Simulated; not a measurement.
System: Te₂W, space group Pmn2_1 (No. 31).

Structure:
```xyz
12
Lattice="3.4960 0.0000 0.0000 0.0000 6.2820 0.0000 0.0000 0.0000 14.0700" Properties=species:S:1:pos:R:3 pbc="T T T"
W     0.0000    5.6569    7.0350
W     1.7480    0.6251    0.0000
W     1.7480    3.4011    7.2446
W     0.0000    2.8809    0.2096
Te    1.7480    5.0269    5.0652
Te    0.0000    1.2551   12.1002
Te    0.0000    5.3504    1.5575
Te    1.7480    0.9316    8.5925
Te    1.7480    2.2358    2.1823
Te    0.0000    4.0462    9.2173
Te    0.0000    1.8475    5.6772
Te    1.7480    4.4345   12.7122
```

Computed with an electronic-structure code: plane-wave DFT, no spin polarisation; energies at scaled volumes of the given cell, shape and fractions fixed, counted from the fit's minimum, third-order Birch-Murnaghan fit. Level: revPBE.

k mesh 8×5×2; occupations Fermi–Dirac; smearing width 0.05 eV; potentials built-in PAW; wave cutoff 420 eV; density cutoff 1680 eV.

Describe the result: the energy and pressure against volume. The volume takes the values 24.21, 24.72, 25.24, 25.75, 26.27, 26.78, 27.30 Å³/atom.

A third-order Birch–Murnaghan fit gives V0 = 26.74 Å³/atom, B0 = 95.6 GPa and B′ = 4.5. The energy is 86.26 meV/atom at volume 24.21 Å³/atom and 3.28 meV/atom at 27.30 Å³/atom; the lowest computed point is at volume 26.78 Å³/atom (0.02 meV/atom). The pressure falls from 11.93 GPa at volume 24.21 Å³/atom to −1.87 GPa at 27.30 Å³/atom, and changes sign near 26.75 Å³/atom.

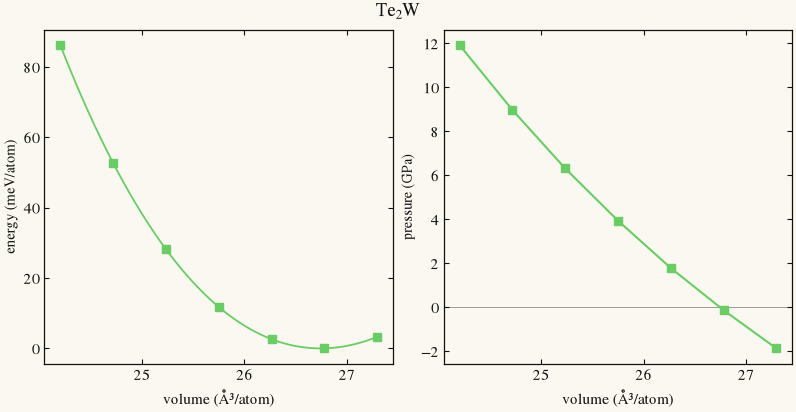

Caveats: the functional was run on potentials made for another functional; the atomic fractions, and in a volume scan the shape, are frozen while scaling, which makes layered, chain and framework solids too stiff.

The revPBE equation of state behind this (12 atoms in its input) took 5.8 min of wall time on 2 threads of Arm Neoverse V2. The host was shared with other jobs. The program was a development build.
